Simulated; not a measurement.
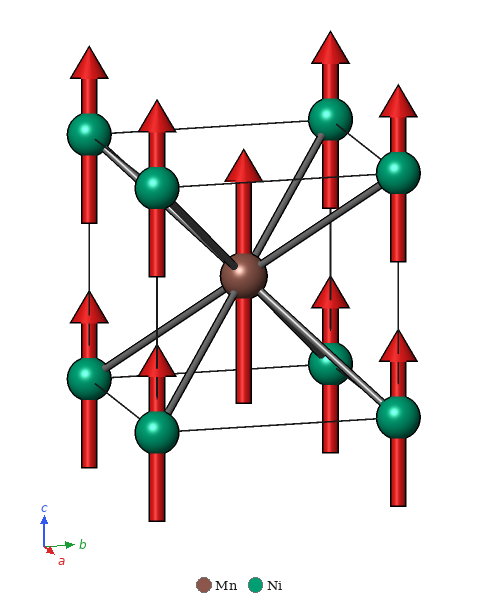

An orthographic ball-and-stick view of the structure, slightly off an axis. Lines trace the edges of the simulation cell. Arrows are the site magnetic moments above 0.25 μB; longer means larger, and red and blue are up and down (without spin-orbit coupling the axis itself is arbitrary).

This is the state reached for MnNi. Results below were computed with DFT PBEsol, scalar-relativistic, plane waves, PAW; the settings were E_cut = 420 eV, k-point mesh 14×14×14, Gaussian smearing of 0.1 eV, collinear spins.

Name the magnetic order and give the moments.

Ferromagnetic (within this cell). Site moments: 1 Mn +3.3 μB and 1 Ni +0.8 μB. The net spin moment of the whole cell is 4.3 μB.

Origin of the cell: a structure as deposited in the Crystallography Open Database, with elements exchanged, so it need not be a known form of the compound. The structure drawn was relaxed with DFT PBEsol, scalar-relativistic, plane waves, PAW.

The PBEsol cell relaxation behind this (2 atoms in its input) took 27 s on one thread of Intel Xeon Platinum 8488C (Sapphire Rapids), with a peak memory of 0.48 GiB. The host was shared with other jobs. The program was a development build.
